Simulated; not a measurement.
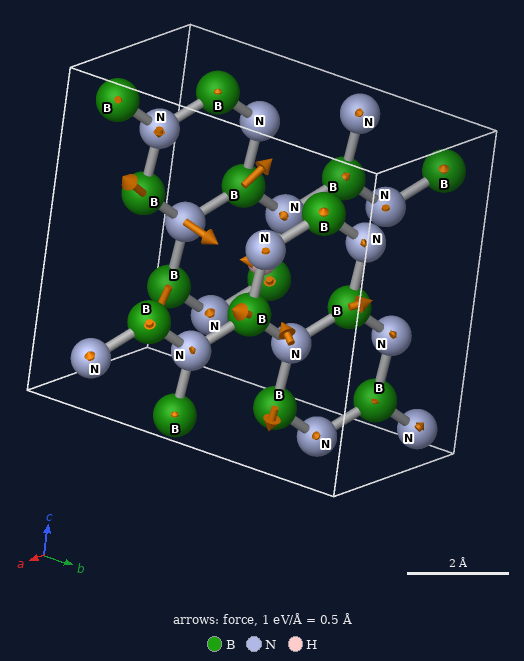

Starting geometry of a defect cell of composition B12HN12 (cell charge +1) with the computed forces as orange arrows. A ball-and-stick model of the cell of the calculation (origin shifted), seen slightly off an axis.

Case: H interstitial, charge +1, atoms relaxed.

All numbers below come from DFT PBE+D3(BJ), scalar-relativistic, plane waves, PAW. Set-up: plane-wave cutoff 420 eV; k-point mesh 2 × 2 × 2; occupations gaussian; smearing width 0.02 eV; mesh shifted by (0.5, 0.5, 0.5); no spin polarisation; atoms relaxed in a fixed cell; force threshold 0.02 eV/Å; at most 60 steps.

Q: Is this structure relaxed? If not, where do the atoms go?

A: It isn't relaxed: the largest force vector, on a B atom, is 1.86 eV/Å. The final displacements follow the starting forces only in part (cosine between the two patterns 0.36). After 7 accepted moves (9 points after the start) the energy has fallen by 2.298 eV per cell of the calculation. Largest force component: 1.6 eV/Å at the start, 0.0097 eV/Å at the end. The line search rejected the trial step at point 4 of the run, counted from 0. 1 step only repeated the SCF at the same geometry. The largest move is that of the H atom, 0.85 Å along [1 −3 0]. Largest moves by element: H 0.85 Å, N 0.29 Å, B 0.10 Å. The lattice vectors keep their values. Some distances before and after: H–N 1.804 → 1.048 Å, B–N 1.447 → 1.528 Å, B–N 1.447 → 1.419 Å, B–N 1.447 → 1.442 Å. New near contacts form: H–N (1.80 → 1.05 Å). Among the angles between lasting bonds that change: N–B–N 119.9° → 123.7°, B–N–B 120.1° → 117.2°, N–B–N 120.1° → 118.0°. The run took 21 s on 4 threads of Arm Neoverse V2 (shared host), peak memory 0.59 GiB.

Limits of the set-up: the periodic images lie only 6.6 Å apart, so the values are limited by the cell's size; the cell is charged, on a uniform background, and energies carry no finite-size correction.
